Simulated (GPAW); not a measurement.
# Sn (I4_1/amd) in GPAW: notebook

The runs below take Sn through single point, with PBE.

Program: GPAW 26.7.0. These are calculated values, not measurements. Logs are shortened: lines on timing, memory, paths and dates and some standing lists are left out, and cuts for length are marked. The log counts tension as positive stress, the text compression.

**1. The structure**

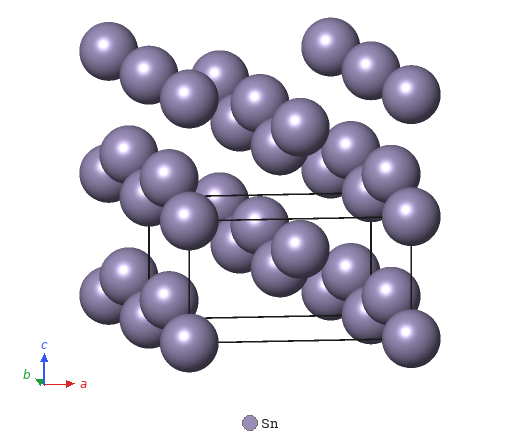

The structure, seen slightly off an axis (tin purple).

**2. Single point, PBE**

File run.py:

```python
from ase import Atoms
from ase.dft.bandgap import bandgap
from ase.io import write
from ase.units import GPa
from gpaw import GPAW, PW

atoms = Atoms(['Sn', 'Sn'],
              cell=[[-2.9401404553, 2.9401404553, 1.5993019889],
                    [2.9401404553, -2.9401404553, 1.5993019889],
                    [2.9401404553, 2.9401404553, -1.5993019889]],
              scaled_positions=[[0.0, 0.0, 0.0],
                                [0.75, 0.25, 0.5]],
              pbc=True)

calc = GPAW(mode=PW(600),
            xc='PBE',
            kpts={'size': (9, 9, 9), 'gamma': True},
            occupations={'name': 'methfessel-paxton', 'order': 0, 'width': 0.015},
            nbands=24,
            convergence={'density': 1e-05, 'energy': 1e-05},
            maxiter=150,
            txt='gpaw.txt')
atoms.calc = calc
energy = atoms.get_potential_energy()
forces = atoms.get_forces()
stress = atoms.get_stress()
calc.write('gs.gpw')
write('result.traj', atoms)
print(f'Energy: {energy:.6f} eV')
print('Forces (eV/A):')
print(forces.round(4))
print('Stress (GPa):', (stress / GPa).round(3))
print('Fermi level:', round(calc.get_fermi_level(), 4), 'eV')
print(f'Gap: {bandgap(calc)[0]:.4f} eV, direct: {bandgap(calc, direct=True)[0]:.4f} eV')
```

Potentials or basis: GPAW PAW data sets (gpaw-data 1.2.1), pw.

The run is started by

```sh
$ OMP_NUM_THREADS=1 python run.py
```

gpaw.txt:

```text
__  _  _
 | _ |_)|_||  |
 |__||  | ||/\| - 26.7.0

Input parameters:
  mode=PW(ecut=600.0),
  convergence={'density': 1e-05, 'energy': 1e-05},
  kpts=MonkhorstPack(size=(9, 9, 9), gamma=True),
  maxiter=150,
  nbands=24,
  occupations=Occupations(name='methfessel-paxton', order=0, width=0.015),
  xc=XC(name='PBE')

Diagonalizing LCAO Hamiltonian
Converting LCAO to pw mode

         Sn

       Sn

Atoms  # Å, Bohr magnetons
|   | symbol |        x |        y |        z |    initial magnetic moments |
|---|--------|----------|----------|----------|-----------------------------|
| 0 |     Sn | 0.000000 | 0.000000 | 0.000000 | ( 0.0000,  0.0000,  0.0000) |
| 1 |     Sn | 0.000000 | 2.940140 | 0.799651 | ( 0.0000,  0.0000,  0.0000) |

Unit cell  # Å
| periodic |         x |         y |         z |  lengths |     angles |
|----------|-----------|-----------|-----------|----------|------------|
|      yes | -2.940140 |  2.940140 |  1.599302 | 4.454954 |  97.404686 |
|      yes |  2.940140 | -2.940140 |  1.599302 | 4.454954 |  97.404686 |
|      yes |  2.940140 |  2.940140 | -1.599302 | 4.454954 | 137.923144 |

Number of symmetries: 8
Symmetry operations  # r_c * U_cc + t_c -> r_c
|   | kind |            matrix            |
|---|------|------------------------------|
| 0 |  σ   |  1, 1, 1,  0, 0,-1,  0,-1, 0 |
| 1 |  E   |  1, 0, 0,  0, 1, 0,  0, 0, 1 |
| 2 |  C2  |  0, 1, 0,  1, 0, 0, -1,-1,-1 |
| 3 |  S4  |  0, 0, 1, -1,-1,-1,  0, 1, 0 |
| 4 |  σ   |  0, 0,-1,  1, 1, 1, -1, 0, 0 |
| 5 |  C2  |  0,-1, 0, -1, 0, 0,  0, 0,-1 |
| 6 |  C2  | -1, 0, 0,  0,-1, 0,  1, 1, 1 |
| 7 |  S4  | -1,-1,-1,  0, 0, 1,  1, 0, 0 |

BZ-sampling:
  Number of BZ points: 729
  Number of IBZ points: 75

  Monkhorst-Pack size: [9, 9, 9]
  Monkhorst-Pack shift: [0, 0, 0]

K-points  # in reciprocal-cell coordinates
|     |                                coordinates |     weight |
|-----|--------------------------------------------|------------|
|   0 | (  0.00000000,   0.00000000,   0.00000000) | 0.00137174 |
|   1 | (  0.11111111,  -0.11111111,   0.00000000) | 0.00548697 |
|   2 | (  0.11111111,  -0.11111111,   0.11111111) | 0.00548697 |
|   3 | (  0.11111111,   0.00000000,   0.00000000) | 0.01097394 |
|   4 | (  0.11111111,   0.11111111,  -0.11111111) | 0.00274348 |
|   5 | (  0.22222222,  -0.22222222,   0.00000000) | 0.00548697 |
|   6 | (  0.22222222,  -0.22222222,   0.11111111) | 0.01097394 |
|   7 | (  0.22222222,  -0.22222222,   0.22222222) | 0.00548697 |
|   8 | (  0.22222222,  -0.11111111,   0.00000000) | 0.02194787 |
|   9 | (  0.22222222,  -0.11111111,   0.11111111) | 0.01097394 |
| ... |                                            |            |
|  74 | (  0.44444444,   0.44444444,   0.44444444) | 0.01097394 |

Plane wave coefficients: 1880
Cutoff: 600.0 eV

Spin-components: 1 (collinear spins)
Bands:           24
Projectors:      12
Spin-degeneracy: 2
Datatype:        complex128

Parallelization:
  kpt:    1
  domain: 1
  band:   1

Density:
  Valence electrons: 28.0
  Components: 1
  Grid points: [27 27 27]
  Charge: 0.0  # |e|

Potential:
  Grid points: [27 27 27]

species:
  Sn:
    name:    Tin
    Z:       50.0
    valence: 14
    core:    36
    charge:  0.0  # [|e|]
    compensation charges:
      type: gauss
      rc: 0.38  # [Å]
      lmax: 2
    cutoffs:
      filter: 2.23  # [Å]
      core: 2.35  # [Å]
    projectors
    | kind |    occ | energy [eV] | rcut [Å] |
    |------|--------|-------------|----------|
    |   5s |  2.000 |     -10.538 |    1.201 |
    |   5p |  2.000 |      -3.696 |    1.270 |
    |   4d | 10.000 |     -25.845 |    1.185 |
    |    s |        |      16.674 |    1.201 |
    |    p |        |      23.515 |    1.270 |
    |    d |        |       1.367 |    1.185 |

    Using partial waves for Sn as LCAO basis

Reference energy: -336021.386614  # eV

eigensolver:
  PPCG
  Converge bands: occupied
  niter=2

density mixing:
  MSR1-Mixer
  Pratt-step length: 0.05
  Maximum mixing coefficient: 0.75
  Old densities: 10
  SVD Regularization: 0.005
  Good broyden scale: 1.0
  Trust region scale: 1.0
  Backstep threshold: 4.0
  History deletion threshold: 6.0
  Fourier metric: weight=20.0, sigma=0.015

occupation numbers:
  Methfessel-Paxton:
    width: 0.0150  # eV
    order: 0

poisson solver:
  ecut: 4800.0  # eV

xc functional:
  name: PBE with 2 nearest neighbor stencil

convergence criteria:
- Maximum integral of absolute [dens]ity change: 1e-05 electrons / valence electron
- Maximum [total energy] change in last 3 cyles: 1e-05 eV / valence electron
- Maximum integral of absolute [eigenst]ate change: 4e-08 eV^2 / valence electron
maximum number of iterations: 150

SCF iterations
|iter     | |      energy | eigst |  dens |
|---------|-|-------------|-------|-------|
|iter:   1| |   -8.027845 | -0.05 |       |
|iter:   2| |   -8.028965 | -2.53 | -1.68 |
|iter:   3| |   -8.019503 | -2.71 | -1.71 |
|iter:   4| |   -8.022150 | -3.47 | -2.16 |
|iter:   5| |   -8.022554 | -4.46 | -2.76 |
|iter:   6| |   -8.022569 | -6.06 | -3.61 |
|iter:   7| |   -8.022569c| -7.18 | -4.28 |
|iter:   8| |   -8.022569c| -7.84c| -5.04c|

Converged in 8 steps
Energy contributions relative to reference atoms: (reference = -336021.386614)

Energy contributions:
  Kinetic:           9.031883
  Coulomb:          -8.496856
  Zero:              0.012847
  External:          0.000000
  Xc:               -8.570346
  Entropy:          -0.000195
  Spinorbit:         0.000000
  ----------------------------
  Free energy:      -8.022667
  Extrapolated:     -8.022569

dipole moment: (-16.426128, -3.457605, -5.407921)  # |e|*Ang

Fermi level: 6.904
Eigenvalues  # (at kpt = [0.000, 0.000, 0.000])
| band index |      eig [eV] | occ [0-2] |
|------------|---------------|-----------|
|          0 |       -14.717 |     2.000 |
|        ... |               |           |
|          6 |       -14.437 |     2.000 |
|          7 |       -14.437 |     2.000 |
|          8 |       -14.354 |     2.000 |
|          9 |       -14.249 |     2.000 |
|         10 |        -4.079 |     2.000 |
|         11 |         3.222 |     2.000 |
[... 8 lines left out ...]
|         20 |        17.303 |     0.000 |
|         21 |        17.997 |     0.000 |
|        ... |               |           |
|         23 |        18.356 |     0.000 |

No gap
No difference between direct/indirect transitions

Forces  # eV/Ang
|        x |       y |        z |
|----------|---------|----------|
|  0.00000 | 0.00000 | -0.00000 |  # Sn   0
| -0.00000 | 0.00000 | -0.00000 |  # Sn   1

Stress tensor  # eV/Ang^3
|         x |         y |         z |
|-----------|-----------|-----------|
| -0.007800 |  0.000000 |  0.000000 |
|  0.000000 | -0.007800 | -0.000000 |
|  0.000000 | -0.000000 | -0.005756 |

# Writing to gs.gpw (mode='')
```

It took 64 s on 1 thread of Arm Neoverse V1, shared host; peak memory 0.22 GiB.

What came out:

| Property | Result |
| --- | --- |
| Free energy | -8.0227 eV |
| Pressure | 1.1 GPa |
| Band gap on the k mesh | none (metal or under the smearing width) |

Stress tensor (GPa, compression positive):
```
1.25 0.00 0.00
0.00 1.25 0.00
0.00 0.00 0.92
```

Levels at points of the mesh, in eV from the Fermi level:
| k point | band 11 | band 12 | band 13 | band 14 | band 15 | band 16 | band 17 | band 18 |
| --- | --- | --- | --- | --- | --- | --- | --- | --- |
| (0.00, 0.00, 0.00) | -10.98 | -3.68 | -1.95 | -1.95 | 3.00 | 6.11 | 6.11 | 6.73 |

**3. Single point, PBE**

Edit run.py of step 2 so:

```diff
@@ -17,3 +17,3 @@
             kpts={'size': (9, 9, 9), 'gamma': True},
-            occupations={'name': 'methfessel-paxton', 'order': 0, 'width': 0.015},
+            occupations={'name': 'methfessel-paxton', 'order': 0, 'width': 0.016},
             nbands=24,
```

Potentials or basis: GPAW PAW data sets (gpaw-data 1.2.1), pw.

The run is started by

```sh
$ OMP_NUM_THREADS=1 python run.py
```

gpaw.txt:

```text
__  _  _
 | _ |_)|_||  |
 |__||  | ||/\| - 26.7.0

Input parameters:
  mode=PW(ecut=600.0),
  convergence={'density': 1e-05, 'energy': 1e-05},
  kpts=MonkhorstPack(size=(9, 9, 9), gamma=True),
  maxiter=150,
  nbands=24,
  occupations=Occupations(name='methfessel-paxton', order=0, width=0.016),
  xc=XC(name='PBE')

Diagonalizing LCAO Hamiltonian
Converting LCAO to pw mode

         Sn

       Sn

Atoms  # Å, Bohr magnetons
|   | symbol |        x |        y |        z |    initial magnetic moments |
|---|--------|----------|----------|----------|-----------------------------|
| 0 |     Sn | 0.000000 | 0.000000 | 0.000000 | ( 0.0000,  0.0000,  0.0000) |
| 1 |     Sn | 0.000000 | 2.940140 | 0.799651 | ( 0.0000,  0.0000,  0.0000) |

Unit cell  # Å
| periodic |         x |         y |         z |  lengths |     angles |
|----------|-----------|-----------|-----------|----------|------------|
|      yes | -2.940140 |  2.940140 |  1.599302 | 4.454954 |  97.404686 |
|      yes |  2.940140 | -2.940140 |  1.599302 | 4.454954 |  97.404686 |
[... 137 lines left out ...]

Energy contributions:
  Kinetic:           9.032697
  Coulomb:          -8.497648
  Zero:              0.012847
  External:          0.000000
  Xc:               -8.570352
  Entropy:          -0.000224
  Spinorbit:         0.000000
  ----------------------------
  Free energy:      -8.022681
  Extrapolated:     -8.022569

dipole moment: (-16.426196, -3.457551, -5.407924)  # |e|*Ang

Fermi level: 6.904
Eigenvalues  # (at kpt = [0.000, 0.000, 0.000])
| band index |      eig [eV] | occ [0-2] |
|------------|---------------|-----------|
|          0 |       -14.717 |     2.000 |
|        ... |               |           |
|          6 |       -14.437 |     2.000 |
|          7 |       -14.437 |     2.000 |
|          8 |       -14.354 |     2.000 |
|          9 |       -14.249 |     2.000 |
|         10 |        -4.079 |     2.000 |
|         11 |         3.222 |     2.000 |
[... 8 lines left out ...]
|         20 |        17.303 |     0.000 |
|         21 |        17.997 |     0.000 |
|        ... |               |           |
|         23 |        18.356 |     0.000 |

No gap
No difference between direct/indirect transitions

Forces  # eV/Ang
|        x |        y |       z |
|----------|----------|---------|
|  0.00000 | -0.00000 | 0.00000 |  # Sn   0
| -0.00000 |  0.00000 | 0.00000 |  # Sn   1

Stress tensor  # eV/Ang^3
|         x |         y |         z |
|-----------|-----------|-----------|
| -0.007789 |  0.000000 |  0.000000 |
|  0.000000 | -0.007789 | -0.000000 |
|  0.000000 | -0.000000 | -0.005790 |

# Writing to gs.gpw (mode='')
```

Wall time 65 s (1 thread of Arm Neoverse V1, shared host); peak memory 0.22 GiB.

What came out:

```yaml
Free_energy: -8.0227 eV
Pressure: 1.1 GPa
Band_gap_on_the_k_mesh: none (metal or under the smearing width)
```

Stress tensor (GPa, compression positive):
```
1.25 0.00 0.00
0.00 1.25 0.00
0.00 0.00 0.93
```

Levels at points of the mesh, in eV from the Fermi level:
```tsv
k point	band 10	band 11	band 12	band 13	band 14	band 15	band 16	band 17	band 18	band 19
(0.00, 0.00, 0.00)	-21.15	-10.98	-3.68	-1.95	-1.95	3.00	6.11	6.11	6.73	6.83
```
